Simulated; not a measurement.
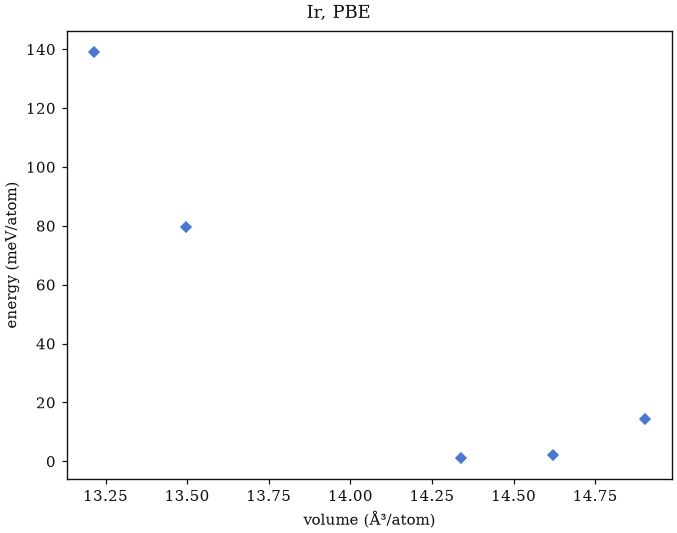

The picture above shows the energy against volume for Ir, space group Fm-3m (No. 225).

The given structure:
```yaml
crystal:
  lattice:
    - [0.00000, 1.91560, 1.91560]
    - [1.91560, 0.00000, 1.91560]
    - [1.91560, 1.91560, 0.00000]
  atoms:
    - { symbol: Ir, position: [0.00000, 0.00000, 0.00000] }
```

Computed with an electronic-structure code: plane-wave DFT, no spin polarisation; energies at scaled volumes of the given cell, shape and fractions fixed, counted from the fit's minimum, third-order Birch-Murnaghan fit. Level: PBE.

- k mesh: 12×12×12
- occupations: Fermi–Dirac
- smearing width: 0.05 eV
- potentials: PseudoDojo stringent
- wave cutoff: 925.2 eV
- density cutoff: 3701 eV

The points at volume 13.78 Å³/atom and 14.06 Å³/atom are left out of the plot. What values does the calculation give there?

```
volume (Å³/atom)  energy (meV/atom)
           13.78                 38
           14.06                 12
```

Timing: the PBE equation of state behind this needed 7.2 s of wall time on 2 threads of Arm Neoverse V2. The host was shared with other jobs. The program was a development build.
